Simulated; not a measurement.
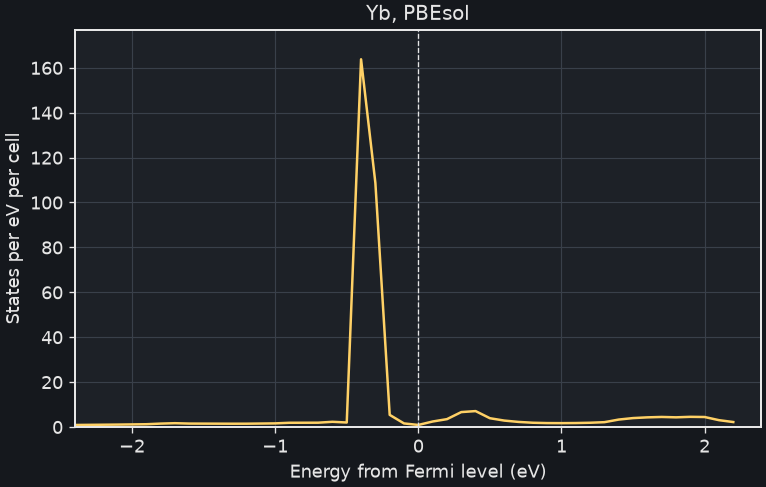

Density of states. Energies are counted from the Fermi level.

This input was run:

```yaml
crystal:
  lattice:
    - [3.8799, 0.0, 0.0]
    - [-1.93995, 3.3600919641, 0.0]
    - [0.0, 0.0, 6.3859]
  atoms:
    - { symbol: Yb, position: [0.6666666667, 0.3333333333, 0.75], spin: 1.0 }
    - { symbol: Yb, position: [0.3333333333, 0.6666666667, 0.25], spin: 1.0 }
kpoints:
  mp_grid: { grid: [8, 8, 4] }
scf:
  occupations: { method: fermi_dirac, width: 0.05 }
hamiltonian:
  xc: pbesol
  pseudopotentials: { kind: all_electron, lapw: { basis_error: 0.001 } }
magnetization:
  spin_polarized: true
output:
  forces: true
  stress: true
  eigenvalues: true
  dos: { projected: false, de: 0.1, e_range: [-14, 8] }
```

System: hcp Yb, space group P6_3/mmc (No. 194), 2 atoms in the cell.

PBEsol, all-electron LAPW, collinear spin, ferromagnetic start that ends with little or no moment, no spin-orbit coupling, 8×8×4 k mesh in the self-consistent step, Fermi-Dirac smearing of 0.05 eV.

Q: Metal or insulator, and how many states lie at the Fermi level?

A: It is a metal. The density of states is about 1.5 per eV and cell at the Fermi level (mean within 0.1 eV) and changes fast nearby: within 0.3 eV it runs from 0.88 to 110 per eV and cell.

The density of states comes from the program's own step for it, whose mesh and broadening can differ from those of the self-consistent step. Spin-orbit coupling is left out, which matters for Yb. Semilocal functionals put the filled 4f levels of Yb too high. The cell is at −3 GPa in this functional. This isn't the form of Yb at room conditions, which is fcc.

The run behind this (2 atoms in its input) took 48 s of wall time on 2 threads of AMD EPYC (Zen 3), with a peak memory of 0.47 GiB. Launch command: `dft run input.yaml --threads 2 --pin off --max-ram 6144MiB --backend cpu --events-out ev --progress --plain --runs-dir out`. The host was shared, and the program was a development build.
